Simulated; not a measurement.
**A series of single points on InGaN$_{2}$**

System: InGaN$_{2}$ (P1, 4 atoms in the cell).
Method: DFT PBEsol, scalar-relativistic, plane waves, PAW, no spin polarisation.

The 7 runs differ only in the geometry, by a strain of the cell at fixed fractional positions. Against run 4, the strain is εxy = η. The structure derives from a Materials Project entry.

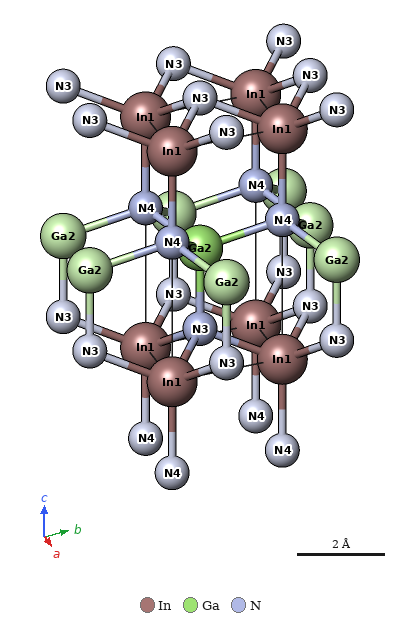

Figure 1. The structure of run 4 (ball-and-stick view of the cell of the calculation, seen slightly off an axis; neighbours outside the cell are drawn fainter; atoms are numbered from 1 in the order of the input).

**Input of run 4**
```yaml
crystal:
  lattice:
    - [3.3535558111, 0.0125758343, 0.0]
    - [-1.6658869136, 2.8979766083, 0.0]
    - [0.0, 0.0, 5.4997131162]
  atoms:
    - { symbol: In, position: [0.0, 0.0, 0.9971100051] }
    - { symbol: Ga, position: [0.6666666667, 0.3333333333, 0.4959163618] }
    - { symbol: "N", position: [0.6666666667, 0.3333333333, 0.1460088809] }
    - { symbol: "N", position: [0.0, 0.0, 0.6025637522] }
basis:
  ecutwfc: 420
kpoints:
  mp_grid: { grid: [12, 12, 6] }
hamiltonian:
  xc: pbesol
scf:
  occupations: { method: gaussian, width: 0.03 }
output:
  forces: true
  stress: true
  eigenvalues: true
```

Command:
```bash
dft run input.yaml --threads 1 --pin off --max-ram 2560MiB --backend cpu --events-out ev --progress --plain --runs-dir out
```

Lattice vectors (Å) and fractional positions of run 4:
```
   3.353556    0.012576    0.000000
  -1.665887    2.897977    0.000000
   0.000000    0.000000    5.499713
In  0.000000  0.000000  0.997110
Ga  0.666667  0.333333  0.495916
N   0.666667  0.333333  0.146009
N   0.000000  0.000000  0.602564
```

Run 6 differs from it as follows:
```diff
-    - [3.3535558111, 0.0125758343, 0.0]
-    - [-1.6658869136, 2.8979766083, 0.0]
+    - [3.3535558111, 0.0251516686, 0.0]
+    - [-1.6549959217, 2.8916886912, 0.0]
```

**Results, with one run withheld**

| run | strain parameter η (%) | free energy per atom, from the lowest run given (meV) | pressure (GPa) | gap on the mesh (eV) |
| --- | --- | --- | --- | --- |
| 1 | −1.3750 | 1.80 | 0.06 | 0.27 |
| 2 | −0.8750 | 0.36 | 0.02 | 0.29 |
| 3 | −0.1250 | 0.00 | 0.00 | 0.30 |
| 4 | 0.0000 | 0.15 | 0.01 | 0.29 |
| 5 | 0.2500 | 0.63 | 0.02 | 0.28 |
| 6 | 0.3750 | ? | ? | ? |
| 7 | 0.5000 | 1.34 | 0.04 | 0.27 |

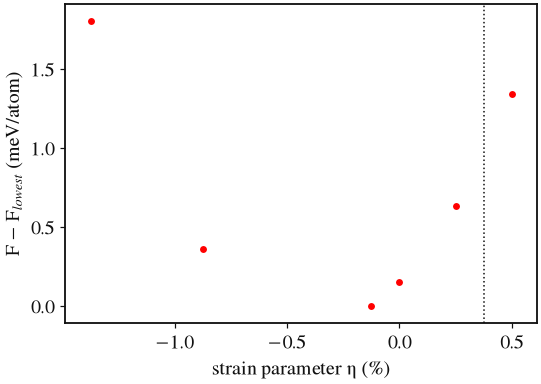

Figure 2. Free energy per atom of the runs given; the dotted line marks run 6.

Estimate the energy of run 6 from the others.

A cubic polynomial in the coordinate, fitted to the 6 runs given, misses them by under 0.01 meV per atom. With x = η + 0.2708, it reads F = −0.097609 + 0.40049 x + 1.909 x² − 0.0092739 x³ (meV per atom). At run 6 it gives 0.95 meV per atom, and the run itself gives 0.96. The fit has its minimum at η = −0.3756 %. The gap on the mesh lies between 0.27 eV (run 1) and 0.30 eV (run 3); run 6 has 0.28 eV. These are gaps of this functional on this mesh, which can miss the band edges; they aren't the measured gap.

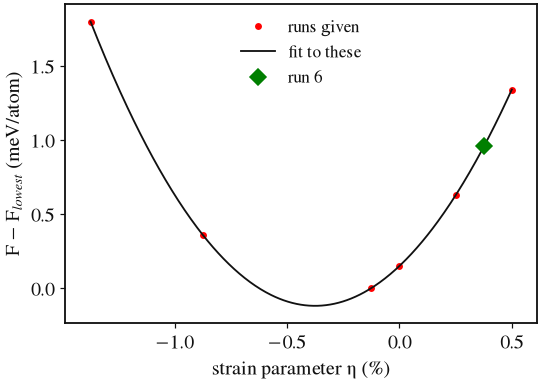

Figure 3. The fit and the withheld run.

**Output, shortened to warnings, some set-up lines, iterations and results (run 6)**
```
Basis set: ecut = 420 eV, 1067 PW (Γ), exchange–correlation on 48×48×80 points (8 copies of the dense FFT grid, shifted against one another)
Symmetry: 1 space group operations
k-points: 436 of 864 (time reversal used)
Initial density: superposition of atomic densities (neutral atoms: chi_scale 0, normalization atom), corrected by the library's trained network
[...]
SCF iter   1: F=—  HF=-10026.446578 eV  |F-HF|=—  |Δ(HF+E_count)|=         —  Δρ=1.37e-2  dr2=1.07e-1  ethr=1.77e-3  ⟨swp⟩=5.9  Hψ=42334  notcnv=0
SCF iter   2: F=—  HF=-10026.422133 eV  |F-HF|=—  |Δ(HF+E_count)|=   2.44e-2  Δρ=5.06e-3  dr2=1.69e-2  ethr=2.97e-4  ⟨swp⟩=2.0  Hψ=14822  notcnv=0
SCF iter   3: F=—  HF=-10026.418099 eV  |F-HF|=—  |Δ(HF+E_count)|=   4.03e-3  Δρ=1.00e-3  dr2=3.50e-4  ethr=4.68e-5  ⟨swp⟩=2.0  Hψ=13921  notcnv=0
SCF iter   4: F=—  HF=-10026.418050 eV  |F-HF|=—  |Δ(HF+E_count)|=   4.95e-5  Δρ=4.26e-4  dr2=8.08e-5  ethr=9.71e-7  ⟨swp⟩=2.1  Hψ=15519  notcnv=0
SCF iter   5: F=—  HF=-10026.418028 eV  |F-HF|=—  |Δ(HF+E_count)|=   2.17e-5  Δρ=1.06e-4  dr2=5.29e-6  ethr=2.24e-7  ⟨swp⟩=2.1  Hψ=16263  notcnv=0
SCF iter   6: F=—  HF=-10026.418031 eV  |F-HF|=—  |Δ(HF+E_count)|=   2.75e-6  Δρ=3.62e-5  dr2=7.41e-7  ethr=1.47e-8  ⟨swp⟩=2.0  Hψ=12256  notcnv=0
SCF iter   7: F=-10026.418031 eV  HF=-10026.418031 eV  |F-HF|=4.51e-9  |Δ(HF+E_count)|=   3.01e-7  Δρ=8.78e-6  dr2=4.05e-8  ethr=2.78e-10  ⟨swp⟩=3.2  Hψ=40710  notcnv=0
SCF 1 converged in 7 iterations: F = -10026.418031 eV  dr2 = 4.05e-8
SCF converged after 7 iterations
Free energy (F): -10026.418031 eV
Harris-Foulkes:  -10026.418031 eV  (|F-HF|=4.51e-9)
Internal energy: -10026.418031 eV  (E = F + TS)
E sigma→0 (E₀):  -10026.418031 eV
Fermi energy:    9.830183 eV
--- Per-component energies (eV) ---
  E_band       = -10.524286
  E_kinetic    = 619.675045
  E_local      = -3248.601540  (includes V_loc(G=0)·N_el)
  E_nonlocal   = 891.982941
  E_hartree    = 1399.442525
  E_xc         = -399.273352
  E_vxc        = -308.120155  (∫ρ·V_xc dr)
  E_paw        = -6285.802526  (= ΣΔE_a)
  E_vpaw       = -764.349143  (= ΣTr[D̂ρ^β])
  E_aug_tail   = 0.000123  (compensation charges beyond the density's cutoff)
  E_ewald      = -3004.996325
  E_core_change = 1.155078  (= ΣΔE_core)
  E_smearing   = -0.000000  (= −TS)
  E_closure    = -0.000000  (closes the sum)
  Σ components = -10026.418031   (vs F -10026.418031, Δ=0.00e0)
--- Forces (eV/Å), atoms counted from 1 ---
  atom   1  In     0.17729555    -0.00300691    -0.00469650
  atom   2  Ga    -0.04666320     0.00310047    -0.00266589
  atom   3  N     -0.19406025     0.00299075     0.00453804
  atom   4  N      0.06343229    -0.00308444     0.00282614
  max |Σ_I F_I| component: 4.39e-6 eV/Å
--- Stress (GPa, compression-positive) ---
        0.046793      -1.724806      -0.282840
       -1.724806       0.041778       0.002617
       -0.282840       0.002617       0.005989
  P = ⅓ Tr σ = 0.0315 GPa (0.315 kbar)
```

Run times: 7 timed runs behind this (PBEsol single point; inputs of 4 atoms) needed 24 to 38 s of wall time each (median 28 s), on one thread of Intel Xeon 6975P-C (Granite Rapids). The hosts were shared, so the times are rough. The program was a development build.
